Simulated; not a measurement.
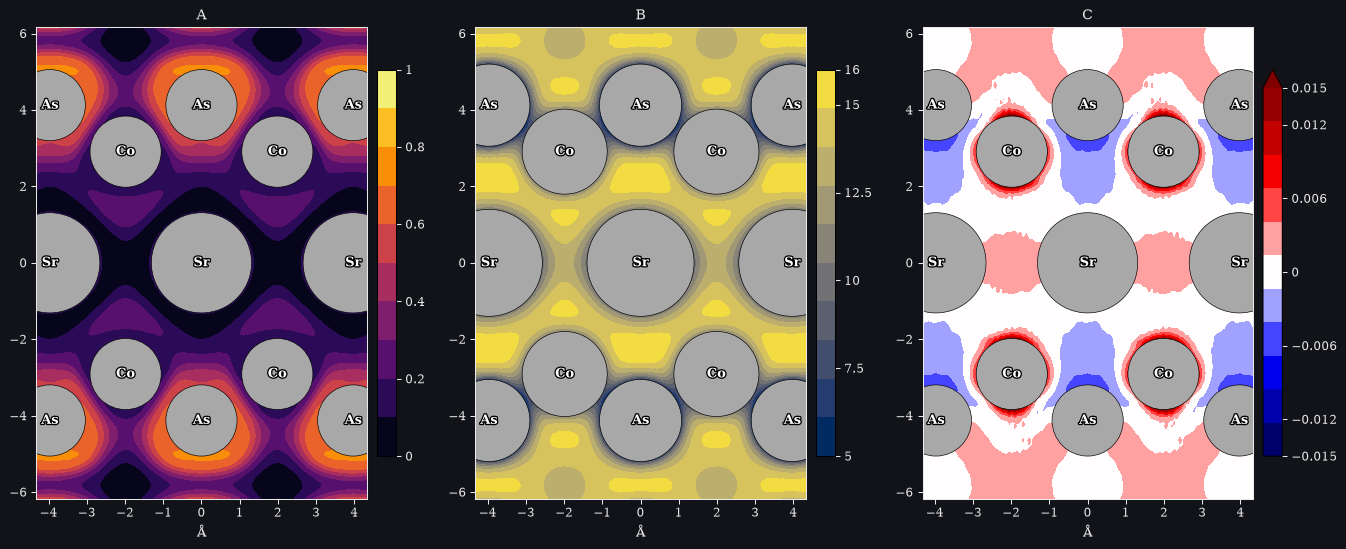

SrCo₂As₂: 3 fields on the (010) plane of the conventional cell, with unlabelled colour scales. Grey discs cover the atomic cores.

Space group I4/mmm; a cell that goes back to a database of computed crystals (as listed there, or changed since), not necessarily the ambient phase; spin-polarised.

Method: DFT PBE, scalar-relativistic, plane waves, PAW.

The panels show electron localisation function, electrostatic potential energy of an electron and spin density in some order. Assign them.

Answer. Panel A: electron localisation function. Panel B: electrostatic potential energy of an electron (low next to the atoms, rising into the space between them). Panel C: spin density (confined to the magnetic sites and close to zero elsewhere). From the grid: Co–As (2.33 Å): the ELF is about 0.45 at the midpoint.

The PBE cell relaxation behind this (5 atoms in its input) took 8.4 min of wall time on 2 threads of Intel Xeon at 2.1 GHz (Emerald Rapids), with a peak memory of 1.2 GiB. The host was shared, so the time is rough. The program was a development build.
